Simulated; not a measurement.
TiNi

The calculation's input:

```
crystal:
  lattice:
    - [2.98806613, 0.0, 0.0]
    - [0.0, 2.98806613, 0.0]
    - [0.0, 0.0, 2.98806613]
  atoms:
    - { symbol: Ni, position: [0.0, 0.0, 0.0], spin: 1.0 }
    - { symbol: Ti, position: [0.5, 0.5, 0.5], spin: 1.0 }
hamiltonian:
  xc: pbesol
  pseudopotentials: { kind: paw }
magnetization:
  spin_polarized: true
kpoints:
  mp_grid: { grid: [9, 9, 9] }
scf:
  occupations: { method: fermi_dirac, width: 0.05 }
output:
  forces: true
  stress: true
  eigenvalues: true
  write_density: true
  write_potential: true
  elf: true
  volumetric_format: npy
```

Run with:

```sh
dft run input.yaml --threads 2 --pin off --max-ram 5632MiB --backend cpu --events-out ev --progress --plain --runs-dir out
```

Below, planes, directions and counts refer to the conventional cell (a = 2.99 Å, b = 2.99 Å, c = 2.99 Å, α = 90.00°, β = 90.00°, γ = 90.00°).

Space group Pm-3m; a cell that goes back to a database of computed crystals (as listed there, or changed since), not necessarily the ambient phase; computed pressure about −3 GPa in this cell; the program warned that a starting moment wasn't kept; spin-polarised, but the moments vanished.

Theory: Kohn-Sham DFT of a periodic cell, PBEsol, built-in PAW.

Question: What can the converged valence pseudo-density and electron localisation function tell about the bonding?

Answer: Ti–Ni (2.59 Å): ρ at the midpoint is about 0.28 e/Å³; the ELF is about 0.25 at the midpoint: no localised pair shows between them.

Question: Metal or insulator at this level of theory?

Answer: It is gapless in this calculation (a metal or semimetal).

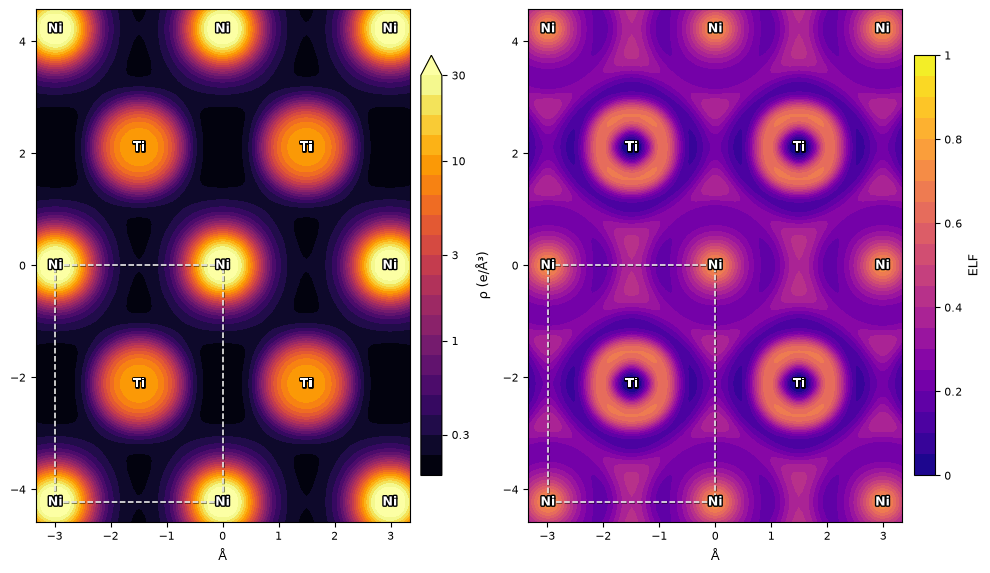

Computed valence pseudo-density and electron localisation function on the (101̄) plane of the conventional cell, in this order. 

In a PAW calculation such maps are meaningful between the atoms, not at the nuclei.
